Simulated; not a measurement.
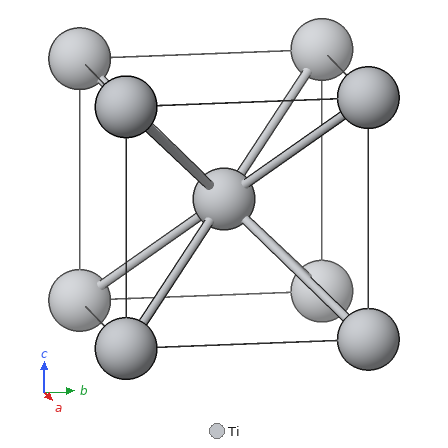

System: Ti, space group Im-3m (No. 229). The picture shows the cell.

Starting cell:
```
CELL_PARAMETERS angstrom
0.00000 -3.25179 0.00000
-3.25179 0.00000 0.00000
0.00000 0.00000 -3.25179
ATOMIC_POSITIONS crystal
Ti 0.50000 0.50000 0.50000
Ti 0.00000 0.00000 0.00000
```

Displacement pattern for amplitude 1 (x, y, z for each atom, in the order of the cell):
| atom | x | y | z |
| --- | --- | --- | --- |
| Ti1 | 0.00 | 0.00 | 1.00 |
| Ti2 | 0.00 | 0.00 | −1.00 |

Computed with an electronic-structure code: a normal mode of the cell frozen into a crystal at growing amplitude, by plane-wave density functional theory with PAW datasets, free energies less that of the undisturbed cell, pressure positive in compression; scalar-relativistic. Level: r2SCAN, no spin polarisation.

```
       setting                   value
   wave cutoff                  500 eV
        k mesh                18×18×18
   occupations                Gaussian
smearing width                 0.15 eV
       k shift  (0, 0, 0) (mesh steps)
         start                 relaxed
```

The points at mode amplitude −0.15, −0.05, 0.1 and 0.2 follow from computed ones by symmetry.

Predict the energy change, force along the mode and pressure against mode amplitude. The mode amplitude takes the values −0.200, −0.150, −0.100, −0.050, 0.000, 0.025, 0.050, 0.075, 0.100, 0.125, 0.150, 0.175, 0.200 Å.

The energy rises on both sides of the starting structure, which is therefore a minimum along this path. The energy change is 391.3 meV/cell at mode amplitude −0.200 Å and 391.3 meV/cell at 0.200 Å; the lowest computed point is at mode amplitude 0.000 Å (0.0 meV/cell). The force along the mode falls from 3.86 eV/Å at mode amplitude −0.200 Å to −3.86 eV/Å at 0.200 Å, and changes sign near 0.000 Å. The pressure goes from 3.224 GPa at mode amplitude −0.200 Å to 3.224 GPa at 0.200 Å, not monotonically, with a low of 0.121 GPa at 0.000 Å.

| mode amplitude, largest move (Å) | energy change (meV/cell) | force along the mode (eV/Å) | pressure (GPa) |
| --- | --- | --- | --- |
| −0.200 | 391.3 | 3.86 | 3.224 |
| −0.150 | 217.6 | 3.02 | 2.245 |
| −0.100 | 93.1 | 1.95 | 1.169 |
| −0.050 | 22.3 | 0.91 | 0.403 |
| 0.000 | 0.0 | 0.00 | 0.121 |
| 0.025 | 5.5 | −0.44 | 0.194 |
| 0.050 | 22.3 | −0.91 | 0.403 |
| 0.075 | 51.2 | −1.41 | 0.734 |
| 0.100 | 93.1 | −1.95 | 1.169 |
| 0.125 | 148.5 | −2.49 | 1.683 |
| 0.150 | 217.6 | −3.02 | 2.245 |
| 0.175 | 299.2 | −3.49 | 2.788 |
| 0.200 | 391.3 | −3.86 | 3.224 |

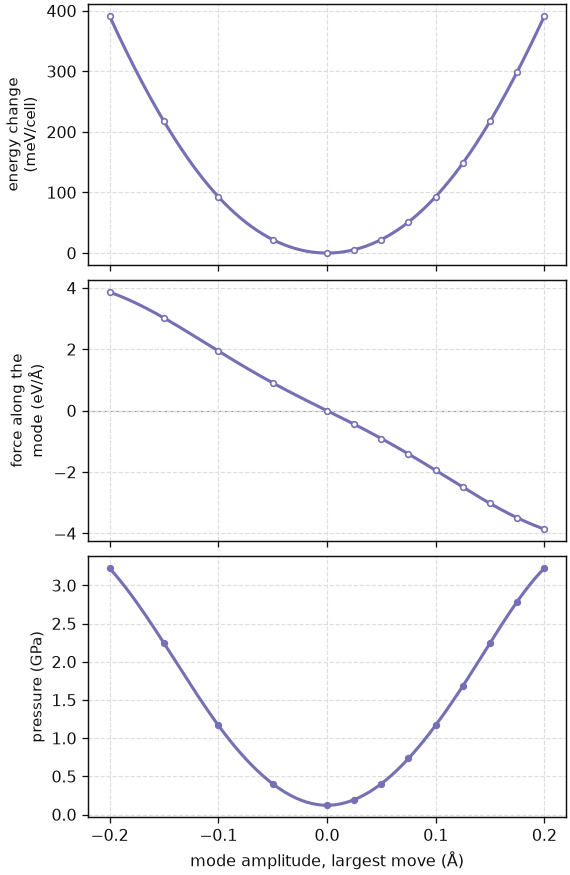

Timing: 9 of the runs behind this (r2SCAN single point; inputs of 2 atoms) took 8.1 to 21 s of wall time each (median 17 s), on 2 threads of Intel Xeon Platinum 8488C (Sapphire Rapids). Launch command: `dft run input.yaml --threads 2 --pin off --max-ram 5120MiB --backend cpu --events-out ev --progress --plain --runs-dir out`. The hosts were shared with other jobs. The program was a development build.
